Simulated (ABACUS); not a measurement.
**A series of single points on Fe**

System: Fe (Fmmm, 1 atom in the cell).
Method: Kohn-Sham DFT of a periodic cell, PBE, PseudoDojo NC SR 0.4.1 PBE standard, spin-polarised (ABACUS 3.10.1).

The 7 runs differ only in the geometry, by an even scaling of the cell at fixed fractional positions. The structure derives from a Materials Project entry.

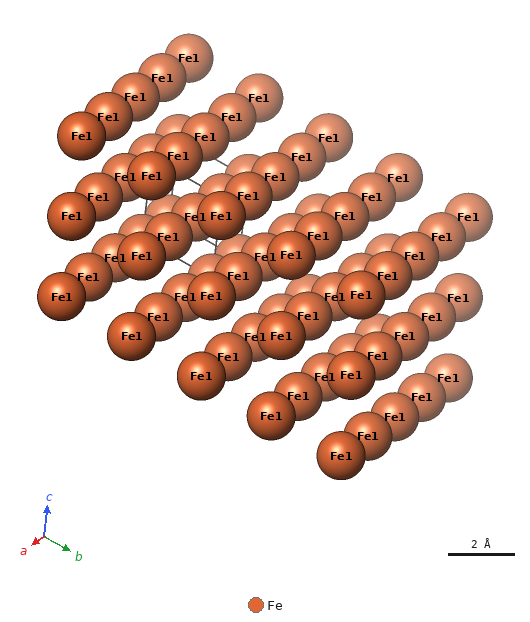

Figure 1. The structure of run 4 (spheres-only view of the reduced cell, repeated 4 × 4 × 2, seen slightly off an axis; atoms are numbered from 1 in the order of the input).

### Input file of run 4
```
INPUT_PARAMETERS
suffix              Fe
calculation         scf
basis_type          pw
pseudo_dir          ./
symmetry            1
dft_functional      pbe
ecutwfc             90
pseudo_rcut         10
nspin               2
nbands              14
ks_solver           dav
smearing_method     fd
smearing_sigma      0.00367493
scf_thr             1e-08
scf_nmax            100
mixing_type         broyden
mixing_beta         0.4
cal_force           1
cal_stress          1
kpar                4
```

### File STRU of run 4
```
ATOMIC_SPECIES
Fe 55.8450 Fe.upf

LATTICE_CONSTANT
1.8897261246

LATTICE_VECTORS
0.0000000000 1.9417396906 1.9651051623
1.4984397099 0.0000000000 1.9651051623
1.4984397099 1.9417396906 0.0000000000

ATOMIC_POSITIONS
Direct

Fe
0.0
1
0.0000000000 0.0000000000 0.0000000000 1 1 1 mag 3
```

### File KPT of run 4
```
K_POINTS
0
Gamma
13 13 13 0 0 0
```

Command:
```bash
OMP_NUM_THREADS=1 mpirun -np 4 abacus > log
```

Run 5 differs from it as follows:
```diff
-0.0000000000 1.9417396906 1.9651051623
-1.4984397099 0.0000000000 1.9651051623
-1.4984397099 1.9417396906 0.0000000000
+0.0000000000 1.9545992686 1.9781194830
+1.5083634409 0.0000000000 1.9781194830
+1.5083634409 1.9545992686 0.0000000000
```

### Results, with one run withheld

```tsv
run	volume per atom (Å³)	free energy per atom, from the lowest run given (meV)	pressure (GPa)
1	10.749	31.36	13.74
2	10.978	14.98	9.05
3	11.207	4.80	5.06
4	11.435	0.00	1.44
5	11.664	?	?
6	11.893	3.64	−3.30
7	12.121	8.81	−4.32
```

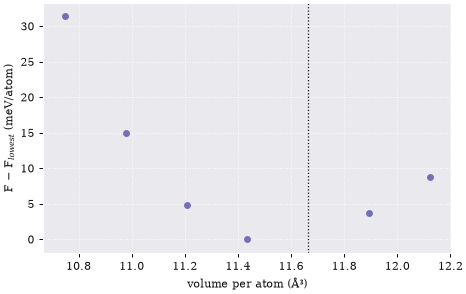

Figure 2. Free energy per atom of the runs given; the dotted line marks run 5.

Estimate the energy of run 5 from the others.

A cubic polynomial in V^(−2/3) (the Birch–Murnaghan form), fitted to the 6 runs given, misses them by at most 0.33 meV per atom. With x = V^(−2/3) − 0.19765 Å⁻², it reads F = 0.96862 + 1212.6 x + 3.1669e+05 x² + 5.7671e+06 x³ (meV per atom). At run 5 it gives 0.15 meV per atom, and the run itself gives 0.07. The slope of the fit gives a pressure −dF/dV of −1.15 GPa there, and the run prints −1.64 GPa. The two needn't agree exactly: the fit is approximate, and the printed stress carries an error of its own. The fit has its minimum at 11.558 Å³ per atom, where V d²F/dV² gives 133 GPa. Cell shape and fractional positions are held, so this is the stiffness under even scaling; the relaxed bulk modulus wasn't computed.

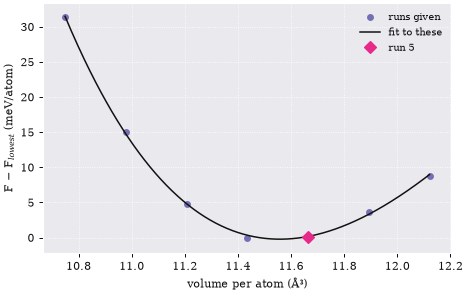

Figure 3. The fit and the withheld run.

### Some lines of the output (run 5)
```
[...]
                             Volume (A^3) = 11.664
 E_Fermi        1.3466094422         18.3215613948
 E_Fermi        1.3186216120         17.9407674293
 E_Fermi        1.3198986399         17.9581422854
 E_Fermi        1.3207402835         17.9695934339
 E_Fermi        1.3205065477         17.9664132956
 E_Fermi        1.3203129096         17.9637787132
 E_Fermi        1.3203157609         17.9638175071
 E_KS(sigma->0) -250.6768088573      -3410.6329569156
 E_Fermi        1.3203052657         17.9636747122
 final etot is -3410.6377196 eV
 EFERMI = 17.963674712 eV
 TOTAL-PRESSURE: -16.447168 KBAR
 !FINAL_ETOT_IS -3410.6377196398880187 eV
```

Wall times: PBE equation of state (6 runs), 12 to 24 s each; PBE single point, 15 s. They ran on 4 MPI ranks of AMD EPYC 9R45 (Zen 5). Each time covers all that its run computed. The hosts were shared, so the times are rough.
